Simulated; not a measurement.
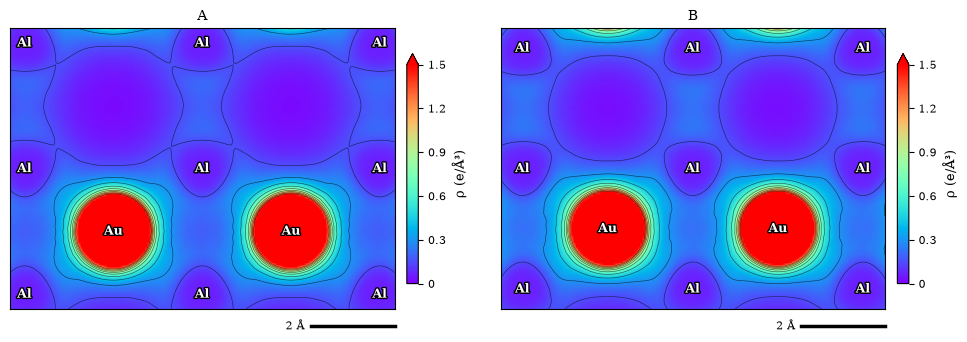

Al2Au. The valence pseudo-density of two cells that differ in size, on the (101̄) plane of each (indices in the axes of the calculation cell), at one length scale and on one colour scale: A has 18.0 Å³ an atom and B 15.9.

Space group Fm-3m; computed without spin polarisation.

The calculation used an electronic-structure code, DFT PBEsol, scalar-relativistic, plane waves, PAW.

The density is the valence pseudo-density of a PAW calculation; it isn't the true density close to the nuclei.

Question: What does the compression do to the bonding and the properties?

Answer: From the larger cell to the smaller, the shortest Al–Au contact goes from 2.60 to 2.49 Å, and the density at its midpoint from 0.41 to 0.49 e/Å³; the pressure goes from 0.2 to 20 GPa.

Of two timed runs behind this (PBEsol single point; inputs of 3 atoms), the shorter took 3.9 s of wall time and the longer 4.2 s, on one thread of Arm Neoverse V1. The hosts were shared, and the program was a development build.
